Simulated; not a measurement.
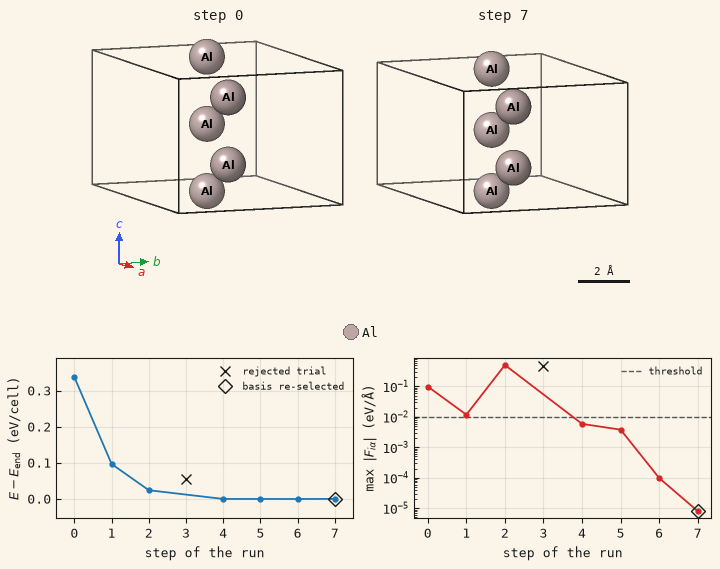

First and last geometry of a relaxation of a wire of composition Al, with the history of the run. The picture is a spheres-only view of the 2 repeat of the cell, with the vacuum cut short, seen slightly off an axis.

Case: strip chain of atoms.

Computed with an electronic-structure code, DFT r2SCAN, scalar-relativistic, plane waves, PAW. (plane-wave cutoff 500 eV; k-point mesh 1 × 1 × 24; occupations gaussian; smearing width 0.05 eV; collinear spin; cell relaxed at fixed a, b, alpha, beta, gamma; force threshold 0.01 eV/Å; at most 45 steps)

Question: Read the history and describe the run.

Answer: It converged. The largest moves relative to the structure's centre, 0.036 Å, are those of Al atoms. Along the periodic axis the drawn cell goes c 5.386 → 4.894 Å (−9.1 %). Near-neighbour distances that change, for instance: Al–Al 2.693 → 2.447 Å. Bond angles that change, for instance: Al–Al–Al 120.5° → 117.4°, Al–Al–Al 59.5° → 62.6°. Over 5 accepted moves (7 points after the start) the energy falls by 0.337 eV per cell of the calculation. Largest force component: 0.099 eV/Å at the start, under 0.0001 eV/Å at the end. The line search rejected the trial step at point 3 of the run, counted from 0. At 1 point the geometry stayed and the basis and grid were re-selected for the new cell (energy shift of 0.2 meV per cell of the calculation at most each time). The program noted that the starting moments weren't kept. The run took 2.6 min on 2 threads of Arm Neoverse V1, with other jobs on the host, peak memory 1 GiB.

| step | E − E(0), meV/atom | largest force component, eV/Å | note |
| --- | --- | --- | --- |
| 0 | 0.00 | 0.0989 |  |
| 1 | -120.29 | 0.0118 |  |
| 2 | -156.61 | 0.5035 |  |
| 3 | -141.59 | 0.4864 | rejected |
| 4 | -168.71 | 0.0059 |  |
| 5 | -168.72 | 0.0038 |  |
| 6 | -168.76 | 0.0001 |  |
| 7 | -168.65 | 0.0000 | same geometry, new basis |

Limits of the set-up: the k-point mesh may be coarse for a cell with partly filled bands.
